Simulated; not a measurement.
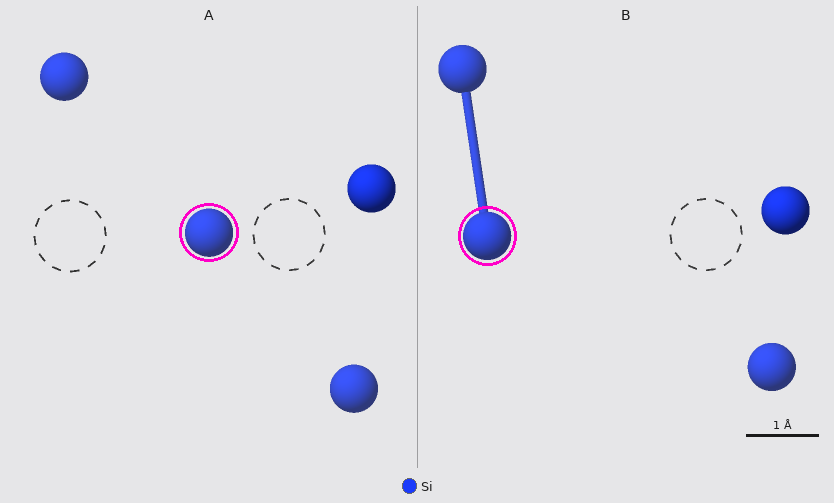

A vacancy jump of silicon in Si (I4/mmm phase), in a neutral cell with 15 atoms, whose images lie 7.7 Å apart. One frame is the relaxed vacancy; in the other the neighbouring Si atom (ringed) was set half-way along its jump of 2.36 Å and all atoms were relaxed in the symmetry of that start. Dashed circles mark empty sites. A ball-and-stick model of the slice 3.8 Å thick through the jump, out to 3.6 Å from its middle, seen across the jump.

Theory: DFT PBE, scalar-relativistic, plane waves, PAW. (plane-wave cutoff 420 eV; k-point mesh 4 × 4 × 4; occupations gaussian; smearing width 0.05 eV; no spin polarisation; atoms relaxed in a fixed cell; force threshold 0.02 eV/Å).

### What does the half-way point cost?

Frame A is the half-way start after relaxation. It lies 1.17 eV above the relaxed vacancy. The atom stays half-way, on the straight line. The symmetry of the start was kept and can hold it there, so for a path with one hump at the middle this is the barrier or an upper bound to it. There it has 6 Si as nearest neighbours, the closest at 2.88 Å. The gap on the mesh is 0.37 eV with the relaxed vacancy and 0.00 eV half-way.

Limits of the set-up: the periodic images lie only 7.7 Å apart, so the values are limited by the cell's size.

Timing: of two of the runs behind this (PBE relaxation; inputs of 15 atoms), the shorter needed 21 s of wall time and the longer 68 s, on 4 threads of AMD EPYC 7R43 (Zen 3). Launch command: `dft run input.yaml --threads 4 --pin off --max-ram 9216MiB --backend cpu --events-out ev --progress --plain --runs-dir out`. The hosts were shared, so the times are rough. The program was a development build.
